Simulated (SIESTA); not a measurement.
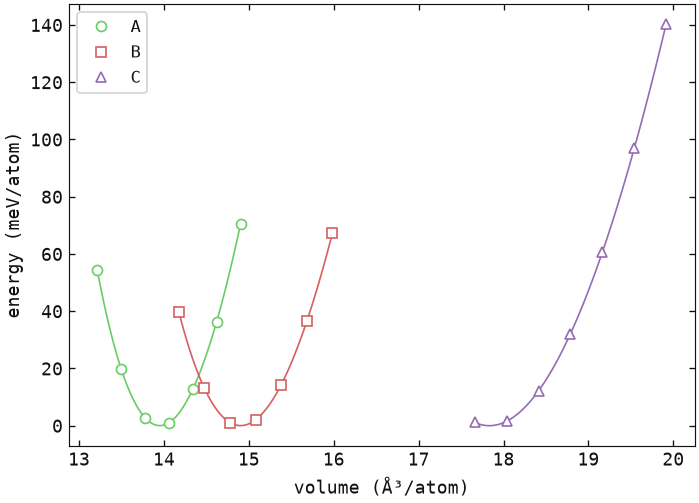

Plotted: energy against volume, with one curve for each element, for Ir, Pt and Ta (all in space group Fm-3m (No. 225)). The labels are replaced by letters.

Calculation (SIESTA 5.4.2): DFT in numerical atomic orbitals with pseudopotentials, no spin polarisation; energies at scaled volumes of the given cell, shape and fractions fixed, counted from the fit's minimum, third-order Birch-Murnaghan fit. Level: LDA.

| setting | value |
| --- | --- |
| occupations | Fermi–Dirac |
| smearing width | 0.05 eV |
| potentials | PseudoDojo 0.4 standard, converted to PSML, two zetas on semicore shells |

Q: Which letter stands for which compound?

A: A: Ir; B: Pt; C: Ta.

Note: mulliken charges mean little with such far-reaching orbitals; short basis over semicore shells; spin-orbit coupling left out, heavy elements (Pt); valence orbitals made in semicore potential (Ir).

Cost: 3 timed runs behind this (LDA equation of state) took 2.5 to 5.8 min of wall time each, on one thread of AMD EPYC 7R43 (Zen 3) or Intel Xeon 6975P-C (Granite Rapids). The hosts were shared with other jobs, which can slow a run.
